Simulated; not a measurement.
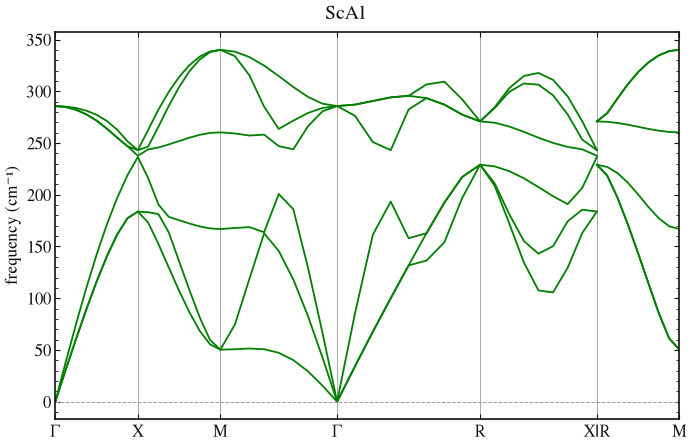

Plotted: phonon dispersion along Γ–X–M–Γ–R–X|R–M for ScAl, space group Pm-3m (No. 221). Imaginary frequencies are drawn as negative.

Structure:
```cif
data_structure
_symmetry_space_group_name_H-M 'P 1'
_symmetry_Int_Tables_number 1
_cell_length_a 3.3323
_cell_length_b 3.3323
_cell_length_c 3.3323
_cell_angle_alpha 90.000
_cell_angle_beta 90.000
_cell_angle_gamma 90.000
_cell_volume 37.00
loop_
_atom_site_label
_atom_site_type_symbol
_atom_site_fract_x
_atom_site_fract_y
_atom_site_fract_z
_atom_site_occupancy
Sc1 Sc 0.50000 0.50000 0.50000 1
Al1 Al 0.00000 0.00000 0.00000 1
```

Method: harmonic phonon frequencies at points of high symmetry, interpolated from the force constants of a q mesh with the long-range term in polar insulators, imaginary frequencies are negative; plane waves with PAW datasets, Γ-centred k mesh. Level: LDA, no spin polarisation.

```json
{"setting": "wave cutoff", "value": "420 eV"}
{"setting": "k mesh", "value": "12×12×12"}
{"setting": "occupations", "value": "Fermi–Dirac"}
{"setting": "smearing width", "value": "0.15 eV"}
{"setting": "volume relative to the relaxed cell", "value": "1.02"}
{"setting": "phonon method", "value": "linear response"}
{"setting": "q mesh", "value": "2×2×2"}
```

This calculation gives: highest frequency on the path 340.1 cm⁻¹ and lowest frequency at R 229.0 cm⁻¹.

Now the cell is compressed by 2.0 % in volume, to 18.14 Å³/atom. How do these quantities change?

The highest frequency on the path rises from 340.1 to 351.2 cm⁻¹ (+3.3 %) and the lowest frequency at R rises from 229.0 to 237.5 cm⁻¹ (+3.7 %). The shift of the highest frequency on the path amounts to a Grüneisen parameter of 1.62.

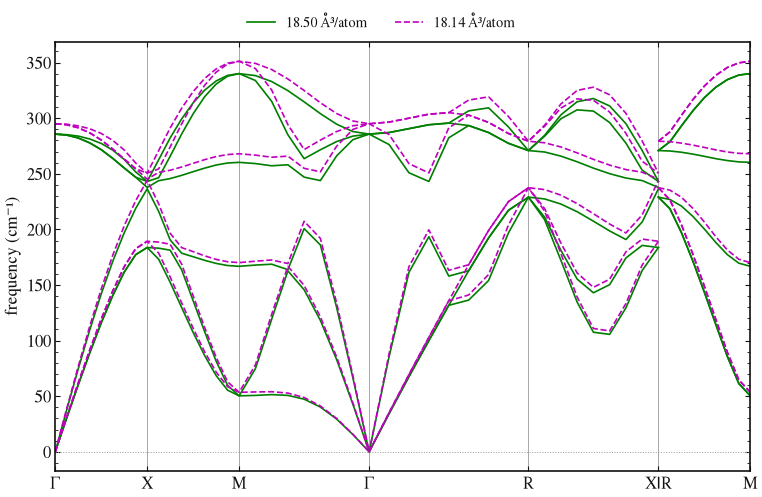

The two results together.

For both, limits of the calculation: metal sensitive to the k mesh; the branches are interpolated from a coarse 2×2×2 mesh of wave vectors.

Run times: of two timed runs behind this (LDA phonon), the shorter took 53 s of wall time and the longer 61 s, on 2 threads of virtual AMD Turin (Zen 5). Launch command: `dft run input.yaml --threads 2 --pin off --max-ram 6144MiB --backend cpu --events-out ev --progress --plain --runs-dir out`. The hosts were shared, and the program was a development build.
